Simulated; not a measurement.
System: BaF₂, space group Fm-3m (No. 225).

The given structure:
```
Ba F
1.0
     0.00000    3.10005    3.10005
     3.10005    0.00000    3.10005
     3.10005    3.10005    0.00000
Ba F
1 2
Direct
  0.00000 0.00000 0.00000
  0.25000 0.25000 0.25000
  0.75000 0.75000 0.75000
```

Computed with an electronic-structure code: periodic Kohn-Sham DFT of a crystal at fixed atoms, scaled to the stated factor times the given cell, energy less spherical unpolarised free atoms. Level: LDA.

- method: all-electron LAPW
- relativity: scalar
- k mesh: 8×8×8
- occupations: Fermi–Dirac
- smearing width: 0.01 eV
- basis error target: 1 (meV/atom)
- nucleus: Gaussian

V(given) is 19.86 Å³/atom.

Predict the energy less free atoms against V/V(given). The V/V(given) takes the values 0.94, 1.00, 1.01, 1.04.

The energy less free atoms rises from −6.2740 eV/atom at V/V(given) 0.94 to −6.2255 eV/atom at 1.04.

```csv
V/V(given),energy less free atoms (eV/atom)
0.94,-6.2740
1.00,-6.2526
1.01,-6.2466
1.04,-6.2255
```

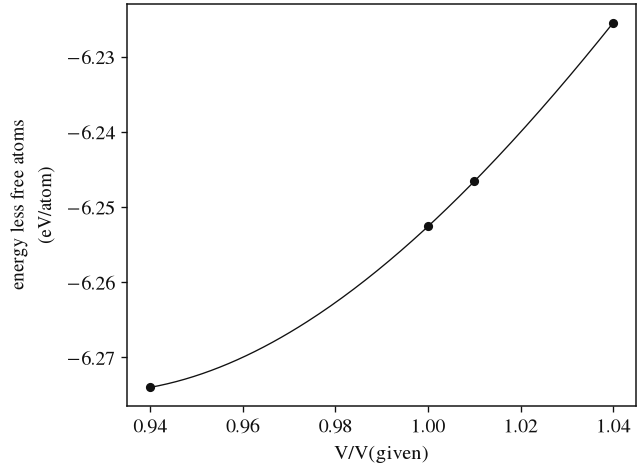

Note: no spin-orbit coupling on heavy atoms; the volumes run don't bracket the minimum of the energy, so any equilibrium value is extrapolated.

Time and hardware: 4 timed runs behind this (inputs of 3 atoms) needed 16 to 26 s of wall time each, on one thread of Arm Neoverse V1. Launch command: `dft run input.yaml --threads 1 --pin off --max-ram 4096MiB --backend cpu --events-out ev --progress --plain --runs-dir out`. The hosts were shared with other jobs. The program was a development build.
